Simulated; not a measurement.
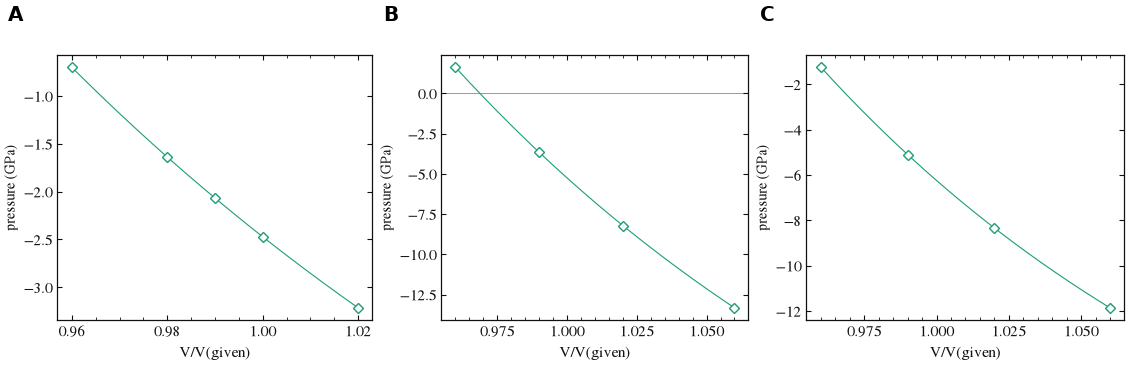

Each panel shows the pressure against V/V(given) for one of these solids: BP, F-43m (No. 216), 11.7 Å³/atom; BaS, Fm-3m (No. 225), 32.6 Å³/atom; MgRh, Pm-3m (No. 221), 14.9 Å³/atom.

Calculation: periodic Kohn-Sham DFT of a crystal at fixed atoms, scaled to the stated factor times the given cell; pressure positive in compression, energy less spherical unpolarised free atoms. Level: LDA.

### Which panel belongs to which solid?

A is BaS (pressure from −3.215 GPa to −0.700 GPa); B is BP (pressure from −13.3 GPa to 1.6 GPa); C is MgRh (pressure from −11.9 GPa to −1.2 GPa).

For BaS, limits of the calculation: PAW files made with PBE; no spin-orbit coupling on heavy atoms; the volumes run don't bracket the minimum of the energy, so any equilibrium value is extrapolated.

For MgRh, limits of the calculation: the volumes run don't bracket the minimum of the energy, so any equilibrium value is extrapolated.

Cost: 13 timed runs behind this (inputs of 2 atoms) took 1.6 to 7.9 s of wall time each (median 3.1 s), on one thread of AMD EPYC 9R45 (Zen 5) or Intel Xeon 6975P-C (Granite Rapids). The hosts were shared, and the program was a development build.
